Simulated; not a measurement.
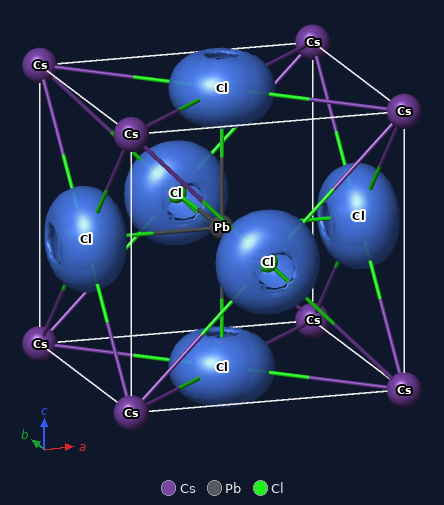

*CsPbCl$_{3}$. Isosurface of the electron localisation function at 0.85 (blue), seen slightly off an axis. Core shells and regions of very low density are left out. Sticks mark near contacts.*

Space group Pm-3m; changed on purpose from its base cell (volume × 0.97).

These are results of DFT PBEsol, scalar-relativistic, plane waves, PAW, not measurements.

Input file:

```
crystal:
  lattice:
    - [5.5618952234, 0.0, 0.0]
    - [0.0, 5.5618952234, 0.0]
    - [0.0, 0.0, 5.5618952234]
  atoms:
    - { symbol: Cs, position: [0.0, 0.0, 0.0] }
    - { symbol: Pb, position: [0.5, 0.5, 0.5] }
    - { symbol: Cl, position: [0.5, 0.5, 0.0] }
    - { symbol: Cl, position: [0.0, 0.5, 0.5] }
    - { symbol: Cl, position: [0.5, 0.0, 0.5] }
basis:
  ecutwfc: 420
kpoints:
  mp_grid: { grid: [6, 6, 6] }
hamiltonian:
  xc: pbesol
scf:
  occupations: { method: gaussian, width: 0.02 }
output:
  forces: true
  stress: true
  eigenvalues: true
  write_density: true
  write_potential: true
  elf: true
  volumetric_format: npy
```

Launched as:

```sh
dft run input.yaml --threads 2 --pin off --max-ram 5120MiB --backend cpu --events-out ev --progress --plain --runs-dir out
```

Below, planes, directions and counts refer to the conventional cell (a = 5.56 Å, b = 5.56 Å, c = 5.56 Å, α = 90.00°, β = 90.00°, γ = 90.00°).

Question: Describe the localisation domains.

Answer: The ELF exceeds this value in three regions wrapped around Cl (the valence shell of each), counted in one cell of 5 atoms. Regions shared between cells count once.

Values along some short contacts:
Pb–Cl (2.78 Å): the ELF peaks at about 0.85 in the valence shell of Cl, 0.8 Å from its nucleus, and drops to about 0.20 between the two atoms. Cs–Cl (3.93 Å): the ELF is about 0 at the midpoint; an ionic contact with no shared pair.

Question: Metal or insulator at this level of theory?

Answer: It is gapped, with a Kohn–Sham gap of 1.7 eV on the k-point mesh (the band edges may lie off the mesh, which would make the gap smaller).

A run of the PBEsol single point behind this (5 atoms in its input) took 6.2 s on 2 threads of Intel Xeon Platinum 8259CL (Skylake/Cascade Lake), with a peak memory of 0.53 GiB. The host was shared with other jobs. The program was a development build.
